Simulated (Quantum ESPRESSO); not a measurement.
**Single-point calculation of BeS**

System: BeS (2 atoms in the cell).
Method: Kohn-Sham DFT of a periodic cell, r2SCAN, SG15 PBE 1.2, no spin polarisation (Quantum ESPRESSO 7.5).

The structure derives from an entry of the Crystallography Open Database. The volume is scaled by 1.06.

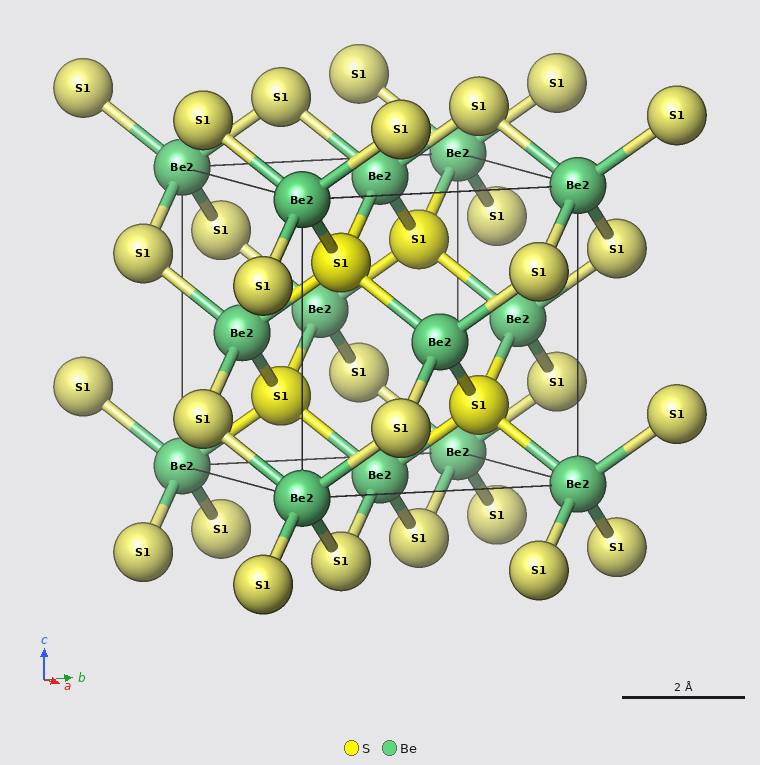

The structure (ball-and-stick view of the cell 4 times as large as that of the calculation, set on its symmetry axes, seen slightly off an axis; neighbours outside the cell are drawn fainter; atoms are numbered from 1 in the order of the input). An atom can appear more than once, as a periodic image.

## Key numbers

- outcome: converged
- space group (tolerance 0.01 Å): F-43m (216)
- electrons treated: 10
- free energy: −643.1556 eV
- Fermi energy: 5.888 eV
- gap on the k-point mesh: 3.84 eV
- pressure: −4.22 GPa
- hardware: 4 threads of Intel Xeon (Sapphire Rapids), 64 GiB of memory available, shared host
- wall time: 26 s (CPU time 1.7 min)
- peak memory: 0.32 GiB

## Remarks

Further notes kept with the run: potentials made for another functional. Points of doubt noted for this run: potentials made for another functional.

## Input file
```
&CONTROL
  calculation = 'scf'
  prefix = 'pwscf'
  outdir = './tmp'
  pseudo_dir = './pseudo'
  tstress = .true.
  disk_io = 'nowf'
/
&SYSTEM
  ibrav = 0
  nat = 2
  ntyp = 2
  ecutwfc = 70
  nbnd = 10
  input_dft = 'r2scan'
  occupations = 'smearing'
  smearing = 'fd'
  degauss = 0.00367493
  nosym = .true.
  nr1 = 36
  nr2 = 36
  nr3 = 36
/
&ELECTRONS
  conv_thr = 1d-08
  electron_maxstep = 120
  mixing_beta = 0.5
/
ATOMIC_SPECIES
S     32.0600 S_ONCV_PBE-1.2.upf
Be     9.0122 Be_ONCV_PBE-1.2.upf
CELL_PARAMETERS angstrom
   0.0000000000    2.4725610944    2.4725610944
   2.4725610944    0.0000000000    2.4725610944
   2.4725610944    2.4725610944    0.0000000000
ATOMIC_POSITIONS crystal
S      0.7500000000    0.7500000000    0.7500000000
Be     0.0000000000    0.0000000000    0.0000000000
K_POINTS automatic
7 7 7 0 0 0
```

Launched with:
```bash
OMP_NUM_THREADS=1 mpirun -n 4 pw.x -nk 4 -in pw.in > pw.out
```

## Log
```
This program is part of the open-source Quantum ESPRESSO suite
     for quantum simulation of materials; please cite
         "P. Giannozzi et al., J. Phys.:Condens. Matter 21 395502 (2009);
         "P. Giannozzi et al., J. Phys.:Condens. Matter 29 465901 (2017);
         "P. Giannozzi et al., J. Chem. Phys. 152 154105 (2020);
          URL
     in publications or presentations arising from this work. More details at

     IMPORTANT: XC functional enforced from input :
     Exchange-correlation= R2SCAN
                           (   0   0   0   0   0 497 498)
     Any further DFT definition will be discarded
     Please, verify this is what you really want

     K-points division:     npool     =       4
     Subspace diagonalization in iterative solution of the eigenvalue problem:
     a serial algorithm will be used

     G-vector sticks info
     --------------------
     sticks:   dense  smooth     PW     G-vecs:    dense   smooth      PW
     Sum         847     847    253                16265    16265    2741

     Using Slab Decomposition

     bravais-lattice index     =            0
     lattice parameter (alat)  =       6.6079  a.u.
     unit-cell volume          =     204.0176 (a.u.)^3
     number of atoms/cell      =            2
     number of atomic types    =            2
     number of electrons       =        10.00
     number of Kohn-Sham states=           10
     kinetic-energy cutoff     =      70.0000  Ry
     charge density cutoff     =     280.0000  Ry
     scf convergence threshold =      1.0E-08
     mixing beta               =       0.5000
     number of iterations used =            8  plain     mixing
     Exchange-correlation= R2SCAN
                           (   0   0   0   0   0 497 498)

     celldm(1)=   6.607861  celldm(2)=   0.000000  celldm(3)=   0.000000
     celldm(4)=   0.000000  celldm(5)=   0.000000  celldm(6)=   0.000000

     crystal axes: (cart. coord. in units of alat)
               a(1) = (   0.000000   0.707107   0.707107 )
               a(2) = (   0.707107   0.000000   0.707107 )
               a(3) = (   0.707107   0.707107   0.000000 )

     reciprocal axes: (cart. coord. in units 2 pi/alat)
               b(1) = ( -0.707107  0.707107  0.707107 )
               b(2) = (  0.707107 -0.707107  0.707107 )
               b(3) = (  0.707107  0.707107 -0.707107 )

     PseudoPot. # 1 for S  read from file:
     S_ONCV_PBE-1.2.upf
     Pseudo is Norm-conserving, Zval =  6.0
     Generated using ONCVPSP code by D. R. Hamann
     Using radial grid of  602 points,  4 beta functions with:
                l(1) =   0
                l(2) =   0
                l(3) =   1
                l(4) =   1

     PseudoPot. # 2 for Be read from file:
     Be_ONCV_PBE-1.2.upf
     Pseudo is Norm-conserving, Zval =  4.0
     Generated using ONCVPSP code by D. R. Hamann
     Using radial grid of  602 points,  4 beta functions with:
                l(1) =   0
                l(2) =   0
                l(3) =   1
                l(4) =   1

     atomic species   valence    mass     pseudopotential
     S                 6.00    32.06000     S ( 1.00)
     Be                4.00     9.01220     Be( 1.00)

     No symmetry found

   Cartesian axes

     site n.     atom                  positions (alat units)
         1        S      tau(   1) = (   1.0606602   1.0606602   1.0606602  )
         2        Be     tau(   2) = (   0.0000000   0.0000000   0.0000000  )

     number of k points=   172  Fermi-Dirac smearing, width (Ry)=  0.0037

     Number of k-points >= 100: set verbosity='high' to print them.

     Dense  grid:    16265 G-vectors     FFT dimensions: (  36,  36,  36)

     WARNING: libxc functional with ID  497 depends
      on external parameters: check the user_guide of
      QE if you need to modify them or to check their
      default values.

     WARNING: libxc functional with ID  498 depends
      on external parameters: check the user_guide of
      QE if you need to modify them or to check their
      default values.

     Initial potential from superposition of free atoms

     starting charge       9.9648, renormalised to      10.0000
     Starting wfcs are random

     Self-consistent Calculation

     iteration #  1     ecut=    70.00 Ry     beta= 0.50
     Davidson diagonalization with overlap
     ethr =  1.00E-02,  avg # of iterations =  8.4

     total energy              =     -47.23223887 Ry
     estimated scf accuracy    <      17.86909670 Ry

     iteration #  2     ecut=    70.00 Ry     beta= 0.50
     Davidson diagonalization with overlap
     ethr =  1.00E-02,  avg # of iterations =  1.0

     total energy              =     -47.26848493 Ry
     estimated scf accuracy    <       4.38332622 Ry

     iteration #  3     ecut=    70.00 Ry     beta= 0.50
     Davidson diagonalization with overlap
     ethr =  1.00E-02,  avg # of iterations =  1.0

     total energy              =     -47.27080508 Ry
     estimated scf accuracy    <       0.00125234 Ry

     iteration #  4     ecut=    70.00 Ry     beta= 0.50
     Davidson diagonalization with overlap
     ethr =  1.25E-05,  avg # of iterations =  5.4

     total energy              =     -47.27104861 Ry
     estimated scf accuracy    <       0.00009571 Ry

     iteration #  5     ecut=    70.00 Ry     beta= 0.50
     Davidson diagonalization with overlap
     ethr =  9.57E-07,  avg # of iterations =  2.5

     total energy              =     -47.27106191 Ry
     estimated scf accuracy    <       0.00001131 Ry

     iteration #  6     ecut=    70.00 Ry     beta= 0.50
     Davidson diagonalization with overlap
     ethr =  1.13E-07,  avg # of iterations =  1.9

     total energy              =     -47.27106302 Ry
     estimated scf accuracy    <       0.00000066 Ry

     iteration #  7     ecut=    70.00 Ry     beta= 0.50
     Davidson diagonalization with overlap
     ethr =  6.57E-09,  avg # of iterations =  2.3

     total energy              =     -47.27106317 Ry
     estimated scf accuracy    <       0.00000003 Ry

     iteration #  8     ecut=    70.00 Ry     beta= 0.50
     Davidson diagonalization with overlap
     ethr =  2.69E-10,  avg # of iterations =  3.2

     End of self-consistent calculation

     Number of k-points >= 100: set verbosity='high' to print the bands.

     the Fermi energy is     5.8885 ev

!    total energy              =     -47.27106318 Ry
     estimated scf accuracy    <          2.4E-09 Ry
     smearing contrib. (-TS)   =      -0.00000000 Ry
     internal energy E=F+TS    =     -47.27106318 Ry

     The total energy is F=E-TS. E is the sum of the following terms:
     one-electron contribution =     -15.16129036 Ry
     hartree contribution      =       6.29154911 Ry
     xc contribution           =      -8.76965475 Ry
     ewald contribution        =     -29.63166717 Ry

     convergence has been achieved in   8 iterations

     Computing stress (Cartesian axis) and pressure

          total   stress  (Ry/bohr**3)                   (kbar)     P=      -42.16
  -0.00028657   0.00000000  -0.00000000          -42.16        0.00       -0.00
   0.00000000  -0.00028657   0.00000001            0.00      -42.16        0.00
  -0.00000000   0.00000001  -0.00028656           -0.00        0.00      -42.16

=------------------------------------------------------------------------------=
   JOB DONE.
=------------------------------------------------------------------------------=
```

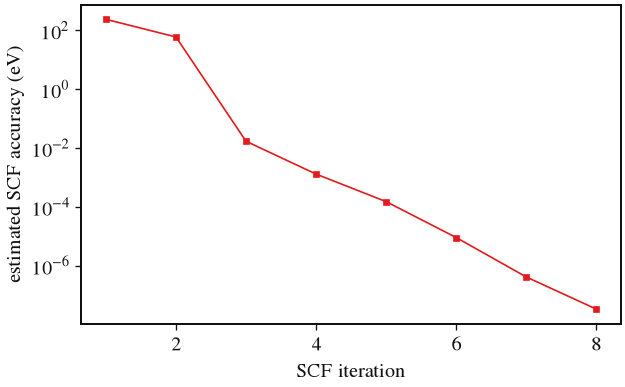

Convergence of the self-consistent field: estimated SCF accuracy against the iteration. The field takes 8 iterations in all.
